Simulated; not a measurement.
Input

```
crystal:
  lattice:
    - [3.8679403904, 0.0, 0.0]
    - [-1.9339701952, 3.3497346384, 0.0]
    - [-1.9339701952, 1.1165782128, 3.2113280217]
  atoms:
    - { symbol: Ca, position: [0.0, 0.0, 0.0] }
    - { symbol: F, position: [0.75, 0.25, 0.25] }
    - { symbol: F, position: [0.25, 0.75, 0.75] }
basis:
  ecutwfc: 420
kpoints:
  mp_grid: { grid: [9, 9, 8] }
hamiltonian:
  xc: pbe
scf:
  occupations: { method: gaussian, width: 0.02 }
output:
  forces: true
  stress: true
  eigenvalues: true
  write_density: true
  write_potential: true
  elf: true
  volumetric_format: npy
relax:
  adjacent_minimum: "off"
  f_tol: 0.01
  max_steps: 50
  cell: { fix: [a, b, gamma], stress_tol: 0.1 }
```

Run with:

```sh
dft run input.yaml --threads 4 --pin off --max-ram 8192MiB --backend cpu --events-out ev --progress --plain --runs-dir out
```

Below, planes, directions and counts refer to the conventional cell (a = 3.87 Å, b = 3.87 Å, c = 9.62 Å, α = 90.00°, β = 90.00°, γ = 120.00°).

The fields are those of the relaxed geometry.

Space group R-3m; a cell that goes back to a database of computed crystals (as listed there, or changed since), not necessarily the ambient phase.

Level of theory: DFT PBE, scalar-relativistic, plane waves, PAW.

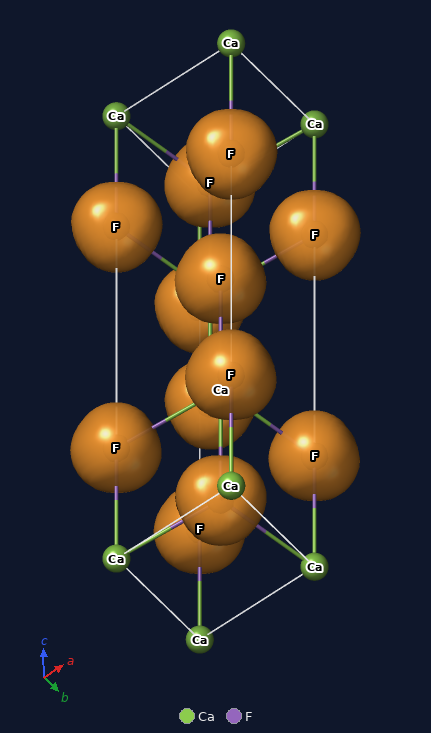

CaF2. Isosurface of the ELF at 0.65 (orange), seen at an oblique angle. Only the valence region is drawn (cores and ρ < 0.01 e/Å³ removed). Sticks mark near contacts.

Question: Describe the localisation domains.

Answer: The ELF exceeds this value in six regions wrapped around F (the valence shell of each), counted in one cell of 9 atoms. Regions shared between cells count once. Profiles from the grid: Ca–F (2.37 Å): the ELF peaks at about 0.80 in the valence shell of F, 0.6 Å from its nucleus, and drops to about 0.05 between the two atoms; a largely ionic contact.

Question: Does the calculation give a band gap?

Answer: It is gapped, with a Kohn–Sham gap of 7.2 eV on the k-point mesh (the band edges may lie off the mesh, which would make the gap smaller).

Time and hardware: the PBE cell relaxation behind this (3 atoms in its input) took 6.2 s on 4 threads of Arm Neoverse V2, with a peak memory of 0.41 GiB. The host was shared with other jobs. The program was a development build.
